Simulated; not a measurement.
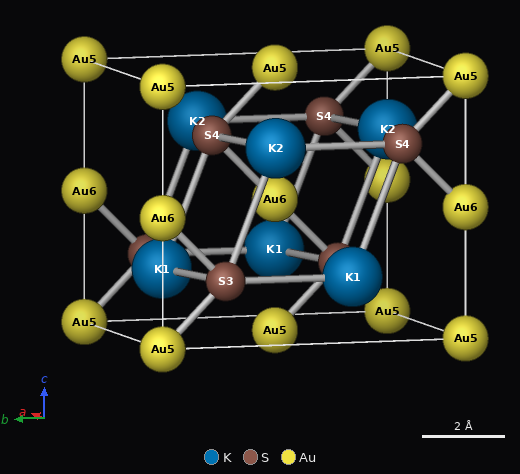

The starting point is a symmetric starting cell of KAuS. The picture is a ball-and-stick view of the conventional cell (2 times the calculation's cell), seen from a free direction. Lengths and directions refer to the drawn axes.

The calculation used DFT PBE, scalar-relativistic, plane waves, PAW. (plane-wave cutoff 420 eV; k-point mesh 6 × 6 × 4; occupations gaussian; smearing width 0.02 eV; no spin polarisation)

Change: The cell is strained by +9.3 % along b, +2.2 % along a, −1.6 % along c (volume +9.9 %) and the K atoms are displaced by 0.06 Å relative to the cell: K1 0.06 Å along +b. No relaxation follows. The starting cell wasn't computed here and needn't be at equilibrium, so the pressure needn't be due to the change alone.

Input file:
```yaml
crystal:
  lattice:
    - [3.22058752, -4.289711, 0.0]
    - [3.22058752, 4.289711, 0.0]
    - [0.0, 0.0, 6.4162016]
  atoms:
    - { symbol: K, position: [0.6203843808, 0.3796156192, 0.25] }
    - { symbol: K, position: [0.3796156192, 0.6203843808, 0.75] }
    - { symbol: S, position: [0.2077792127, 0.7922207873, 0.25] }
    - { symbol: S, position: [0.7922207873, 0.2077792127, 0.75] }
    - { symbol: Au, position: [0.0, 0.0, 0.0] }
    - { symbol: Au, position: [0.0, 0.0, 0.5] }
basis:
  ecutwfc: 420
kpoints:
  mp_grid: { grid: [6, 6, 4] }
hamiltonian:
  xc: pbe
scf:
  occupations: { method: gaussian, width: 0.02 }
output:
  forces: true
  stress: true
  eigenvalues: true
```

What is the effect?

Answer. Among the bonded contacts that change: K–S 3.289 → 3.540 Å, K–S 3.215 → 3.307 Å, Au–S 2.307 → 2.398 Å, K–S 3.508 → 3.531 Å. The space group stays Cmcm (No. 63). The pressure is −2.0 GPa (not all of it need come from the change, since the unchanged cell can be under pressure at this level too). The principal stresses (compression positive) are −0.4 GPa along a, −1.8 GPa along c, −3.8 GPa along b. The largest forces, 0.91 eV/Å, act on S3 and S4; on S3 it points along +b. The forces have little in common with the displacements (cosine −0.22).

Drawn alike, the variant:

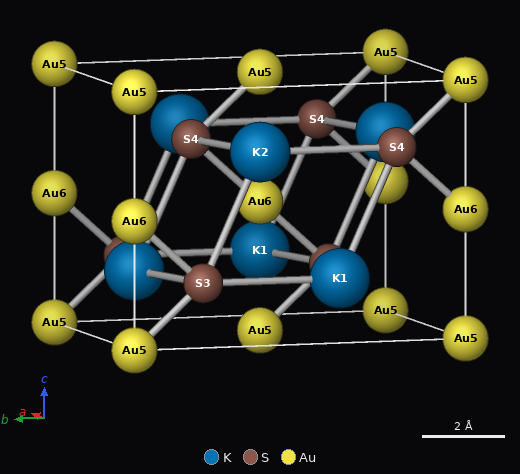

Run time: the PBE single point behind this (6 atoms in its input) took 13 s (wall time) on one thread (processor not recorded). The program was a development build.
